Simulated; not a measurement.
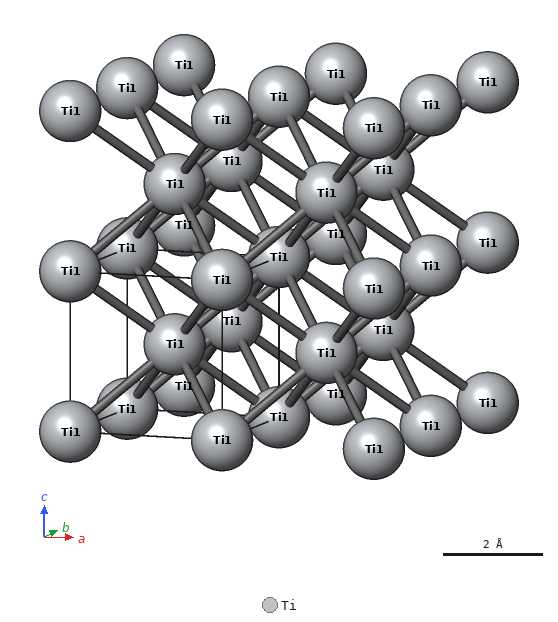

Figure 1. The input geometry of run A (ball-and-stick view of the cell 2 times as large as that of the calculation, set on its symmetry axes, repeated 2 × 2 × 2, seen slightly off an axis; atoms are numbered from 1 in the order of the input). Near neighbours in the crystal (not all of them lie inside the picture): Ti has 8 Ti at 2.86 Å.

## What a change does: single-point calculation on Ti

System: Ti (Im-3m, 1 atom in the cell).
Method of run A: DFT PBEsol, scalar-relativistic, plane waves, PAW, no spin polarisation.

The structure derives from an entry of the Crystallography Open Database. Text and figures count atoms from 1; the logs count them from 0 in places.

Input file, run A:
```yaml
crystal:
  lattice:
    - [-1.65260187, 1.65260187, 1.65260187]
    - [1.65260187, -1.65260187, 1.65260187]
    - [1.65260187, 1.65260187, -1.65260187]
  atoms:
    - { symbol: Ti, position: [0.0, 0.0, 0.0] }
basis:
  ecutwfc: 420
kpoints:
  mp_grid: { grid: [18, 18, 18] }
hamiltonian:
  xc: pbesol
scf:
  occupations: { method: gaussian, width: 0.1 }
output:
  forces: true
  stress: true
  eigenvalues: true
```

Command:
```bash
dft run input.yaml --threads 1 --pin off --max-ram 1331MiB --backend cpu --events-out ev --progress --plain --runs-dir out
```

Hardware: 1 thread of an x86-64 CPU, shared host.

Output, shortened to warnings, some set-up lines, iterations and results (run A):
```
Basis set: ecut = 420 eV, 369 PW (Γ), exchange–correlation on 40×40×40 points (8 copies of the dense FFT grid, shifted against one another)
Symmetry: 48 space group operations
k-points: 195 of 5832
Initial density: superposition of atomic densities (neutral atoms: chi_scale 0, normalization atom), corrected by the library's trained network
[...]
SCF iter   1: F=—  HF=-2473.755801 eV  |F-HF|=—  |Δ(HF+E_count)|=         —  Δρ=4.76e-3  dr2=2.36e-3  ethr=1.77e-3  ⟨swp⟩=4.4  Hψ=10360  notcnv=0
SCF iter   2: F=—  HF=-2473.754873 eV  |F-HF|=—  |Δ(HF+E_count)|=   9.29e-4  Δρ=1.44e-3  dr2=3.64e-4  ethr=1.97e-5  ⟨swp⟩=3.0  Hψ=5232  notcnv=0  defer=20
SCF iter   3: F=—  HF=-2473.754807 eV  |F-HF|=—  |Δ(HF+E_count)|=   6.62e-5  Δρ=7.88e-4  dr2=5.01e-5  ethr=3.03e-6  ⟨swp⟩=2.2  Hψ=2552  notcnv=0  defer=20
SCF iter   4: F=—  HF=-2473.754809 eV  |F-HF|=—  |Δ(HF+E_count)|=   1.89e-6  Δρ=1.48e-4  dr2=1.79e-6  ethr=4.18e-7  ⟨swp⟩=1.0  Hψ=1930  notcnv=0  defer=20
SCF iter   5: F=-2473.754809 eV  HF=-2473.754809 eV  |F-HF|=7.54e-10  |Δ(HF+E_count)|=   1.83e-7  Δρ=1.22e-5  dr2=1.11e-8  ethr=1.50e-8  ⟨swp⟩=1.0  Hψ=1930  notcnv=0  defer=20
SCF iter   6: F=-2473.754809 eV  HF=-2473.754809 eV  |F-HF|=1.14e-11  |Δ(HF+E_count)|=  9.71e-10  Δρ=7.42e-7  dr2=3.14e-11  ethr=9.26e-11  ⟨swp⟩=1.4  Hψ=6083  notcnv=0
SCF 1 converged in 6 iterations: F = -2473.754809 eV  dr2 = 3.14e-11
SCF converged after 6 iterations
Free energy (F): -2473.754809 eV
Harris-Foulkes:  -2473.754809 eV  (|F-HF|=1.14e-11)
Internal energy: -2473.743310 eV  (E = F + TS)
E sigma→0 (E₀):  -2473.749059 eV
Entropy (-TS):   -0.011499 eV (-11.499 meV/atom)
Fermi energy:    12.408603 eV
--- Per-component energies (eV) ---
  E_band       = -164.656510
  E_kinetic    = 271.288321
  E_local      = -834.873039  (includes V_loc(G=0)·N_el)
  E_nonlocal   = 9.599501
  E_hartree    = 340.294559
  E_xc         = -96.180363
  E_vxc        = -120.812131  (∫ρ·V_xc dr)
  E_paw        = -1022.459049  (= ΣΔE_a)
  E_vpaw       = -170.448324  (= ΣTr[D̂ρ^β])
  E_aug_tail   = 0.000104  (compensation charges beyond the density's cutoff)
  E_ewald      = -1141.552728
  E_core_change = 0.139384  (= ΣΔE_core)
  E_smearing   = -0.011499  (= −TS)
  E_closure    = -0.000000  (closes the sum)
  Σ components = -2473.754809   (vs F -2473.754809, Δ=0.00e0)
--- Forces (eV/Å), atoms counted from 1 ---
  atom   1  Ti    -0.00000000    -0.00000000    -0.00000000
  max |Σ_I F_I| component: 5.14e-32 eV/Å
--- Stress (GPa, compression-positive) ---
       -8.569589      -0.000000       0.000000
        0.000000      -8.569589      -0.000000
        0.000000      -0.000000      -8.569589
  P = ⅓ Tr σ = -8.5696 GPa (-85.696 kbar)
```

For run B the input was changed thus:
```diff
-    - [-1.65260187, 1.65260187, 1.65260187]
-    - [1.65260187, -1.65260187, 1.65260187]
-    - [1.65260187, 1.65260187, -1.65260187]
+    - [-1.61387427, 1.61387427, 1.61387427]
+    - [1.61387427, -1.61387427, 1.61387427]
+    - [1.61387427, 1.61387427, -1.61387427]
-  xc: pbesol
+  xc: pbe
```

Predict how the results change.

The total energies belong to different methods, so their difference says nothing on which is more stable or more accurate. The pressure goes from −8.57 to 2.87 GPa. The volume per atom goes from 18.05 to 16.81 Å³. The functional changes from PBEsol to PBE. The number of SCF iterations is the same. The plane waves at Γ go from 369 to 321.

Output, shortened to warnings, some set-up lines, iterations and results (run B):
```
Basis set: ecut = 420 eV, 321 PW (Γ), exchange–correlation on 40×40×40 points (8 copies of the dense FFT grid, shifted against one another)
Symmetry: 48 space group operations
k-points: 195 of 5832
Initial density: superposition of atomic densities (neutral atoms: chi_scale 0, normalization atom), corrected by the library's trained network
[...]
SCF iter   1: F=—  HF=-2499.557871 eV  |F-HF|=—  |Δ(HF+E_count)|=         —  Δρ=2.08e-3  dr2=5.44e-4  ethr=1.77e-3  ⟨swp⟩=4.4  Hψ=10275  notcnv=0
SCF iter   2: F=—  HF=-2499.557693 eV  |F-HF|=—  |Δ(HF+E_count)|=   1.78e-4  Δρ=1.09e-3  dr2=8.09e-5  ethr=4.53e-6  ⟨swp⟩=2.0  Hψ=4464  notcnv=0
SCF iter   3: F=—  HF=-2499.557693 eV  |F-HF|=—  |Δ(HF+E_count)|=   3.85e-7  Δρ=4.91e-4  dr2=9.75e-6  ethr=6.74e-7  ⟨swp⟩=2.3  Hψ=2943  notcnv=0
SCF iter   4: F=—  HF=-2499.557709 eV  |F-HF|=—  |Δ(HF+E_count)|=   1.57e-5  Δρ=1.10e-4  dr2=6.86e-7  ethr=8.13e-8  ⟨swp⟩=2.3  Hψ=2267  notcnv=0
SCF iter   5: F=-2499.557709 eV  HF=-2499.557709 eV  |F-HF|=6.58e-9  |Δ(HF+E_count)|=   7.74e-7  Δρ=9.11e-6  dr2=3.48e-9  ethr=5.72e-9  ⟨swp⟩=2.0  Hψ=2321  notcnv=0
SCF iter   6: F=-2499.557709 eV  HF=-2499.557709 eV  |F-HF|=1.77e-11  |Δ(HF+E_count)|=   7.16e-9  Δρ=5.90e-7  dr2=2.60e-11  ethr=2.90e-11  ⟨swp⟩=1.5  Hψ=5432  notcnv=0
SCF 1 converged in 6 iterations: F = -2499.557709 eV  dr2 = 2.60e-11
SCF converged after 6 iterations
Free energy (F): -2499.557709 eV
Harris-Foulkes:  -2499.557709 eV  (|F-HF|=1.77e-11)
Internal energy: -2499.546712 eV  (E = F + TS)
E sigma→0 (E₀):  -2499.552210 eV
Entropy (-TS):   -0.010998 eV (-10.998 meV/atom)
Fermi energy:    13.637611 eV
--- Per-component energies (eV) ---
  E_band       = -150.091669
  E_kinetic    = 273.521070
  E_local      = -795.567677  (includes V_loc(G=0)·N_el)
  E_nonlocal   = 8.477991
  E_hartree    = 328.575122
  E_xc         = -97.695017
  E_vxc        = -122.251682  (∫ρ·V_xc dr)
  E_paw        = -1047.912135  (= ΣΔE_a)
  E_vpaw       = -171.421869  (= ΣTr[D̂ρ^β])
  E_aug_tail   = 0.000121  (compensation charges beyond the density's cutoff)
  E_ewald      = -1168.946187
  E_smearing   = -0.010998  (= −TS)
  E_closure    = -0.000000  (closes the sum)
  Σ components = -2499.557709   (vs F -2499.557709, Δ=0.00e0)
--- Forces (eV/Å), atoms counted from 1 ---
  atom   1  Ti    -0.00000000    -0.00000000    -0.00000000
  max |Σ_I F_I| component: 1.17e-31 eV/Å
--- Stress (GPa, compression-positive) ---
        2.874491       0.000000      -0.000000
        0.000000       2.874491       0.000000
       -0.000000       0.000000       2.874491
  P = ⅓ Tr σ = 2.8745 GPa (28.745 kbar)
```

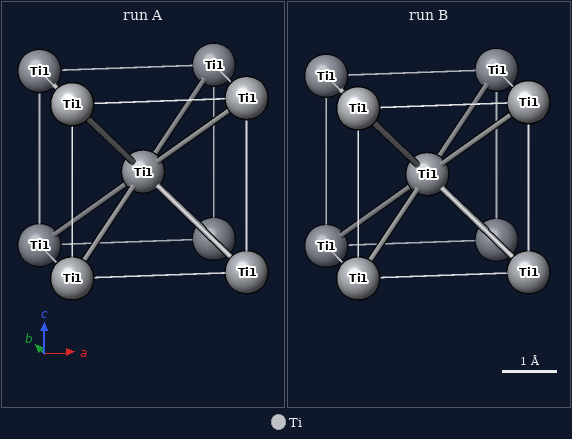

Figure 2. The two input geometries at one scale (ball-and-stick view of the cell 2 times as large as that of the calculation, set on its symmetry axes, seen slightly off an axis). The atoms keep their places relative to the cell (all moves are under 0.005 Å). The volume changes by −6.9 %, with a = b = c 3.305 → 3.228 Å (−2.3 %). Among the contacts that change: Ti1–Ti1 2.862 → 2.795 Å.

The two runs side by side:

```csv
quantity,run A,run B
outcome,converged,converged
free energy per atom (eV),−2473.7548,−2499.5577
"energy per atom, smearing taken to zero (eV)",−2473.7491,−2499.5522
gap on the mesh (eV),0.00,0.00
pressure (GPa),−8.57,2.87
volume per atom (Å³),18.05,16.81
largest force (eV/Å),0.000,0.000
SCF iterations,6,6
irreducible k-points,195,195
plane waves at Γ,369,321
wall time (shared host),4.3 s,4.1 s
```

For run A: The cell is under a tension of 8.6 GPa at this level, so it is not at its equilibrium volume.
